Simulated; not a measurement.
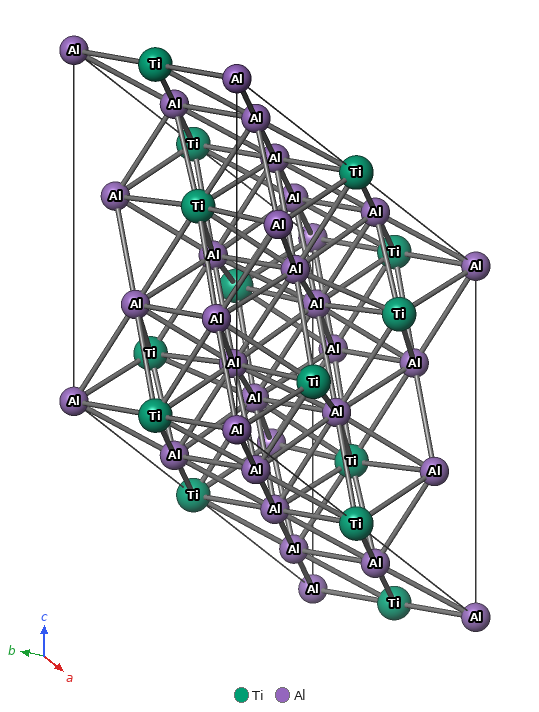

View from a general direction, drawn as a ball-and-stick model. The wireframe shows the conventional unit cell.

In words:

- The stoichiometry is TiAl3.
- Symmetry: C2/m (No. 12), base-centred monoclinic lattice.
- The cell has 24 atoms, namely 6 Ti, 18 Al.
- The coordination, counted out to bonding distance, is Ti 11 to 12 (mean 11.3) and Al 12. Some metal-metal contacts may not be counted.

Provenance: a structure based on an entry of the Materials Project. Earlier steps of the study may have refined or changed the cell and positions. It was the input of a calculation with the program.

Run time: the PBE single point behind this (24 atoms in its input) took 46 s on 4 threads of Intel Xeon 6975P-C (Granite Rapids), with a peak memory of 3.3 GiB. The host was shared, so the time is rough. The program was a development build.
